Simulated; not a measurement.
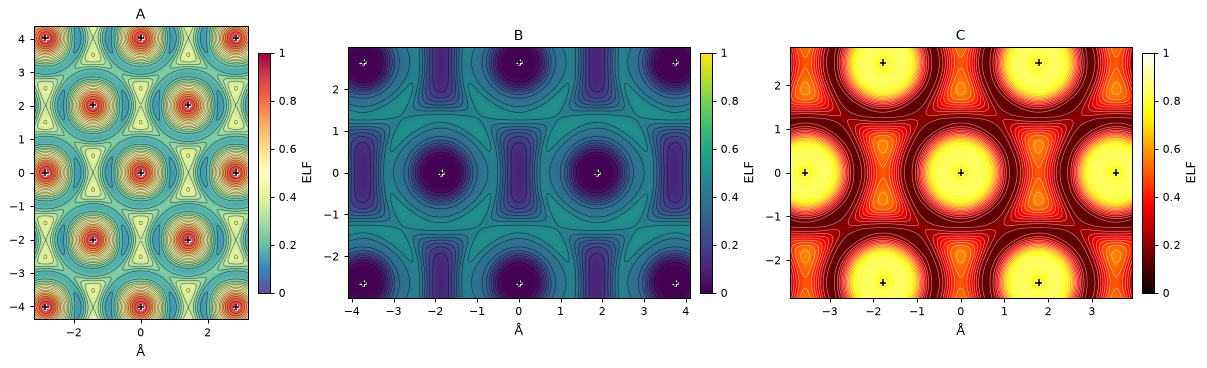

The ELF of 3 systems, each on a plane through atoms (crosses mark nuclei in the plane).

Computed with Kohn-Sham DFT of a periodic cell, r2SCAN, built-in PAW.

System 1: Sb, the (101) plane of the conventional cell. Space group Im-3m; a cell that goes back to a database of computed crystals (as listed there, or changed since), not necessarily the ambient phase; computed pressure about 2 GPa in this cell.

System 2: Fe, the (101̄) plane of the conventional cell. Space group Im-3m; computed pressure about 4 GPa in this cell; spin-polarised.

```xyz
2
Lattice="2.8470 0.0000 0.0000 0.0000 2.8470 0.0000 0.0000 0.0000 2.8470" Properties=species:S:1:pos:R:3 pbc="T T T"
Fe    0.0000    0.0000    0.0000
Fe    1.4235    1.4235    1.4235
```

System 3: Hf, the (011̄) plane of the conventional cell. Space group Im-3m.

**Match each panel to its system.**

Panel A is system 2, Fe: the plane holds Fe. Fe–Fe (2.47 Å): the ELF is about 0.25 at the midpoint; no shared electron pair shows on this line. Panel B is system 1, Sb: the plane holds Sb. Sb–Sb (3.24 Å): the ELF is about 0.45 at the midpoint. Panel C is system 3, Hf: the plane holds Hf. Hf–Hf (3.08 Å): the ELF is about 0.20 at the midpoint (no localised pair shows between them).

Cost: 3 timed runs behind this (r2SCAN single point) took 4.7 to 9.9 s of wall time each, on 1 to 2 threads of Intel Xeon at 2.3 GHz or Intel Xeon at 2.5 GHz (Skylake/Cascade Lake). Launch command of the longest: `dft run input.yaml --threads 2 --pin off --max-ram 5632MiB --backend cpu --events-out ev --progress --plain --runs-dir out`. The hosts were shared, and the program was a development build.
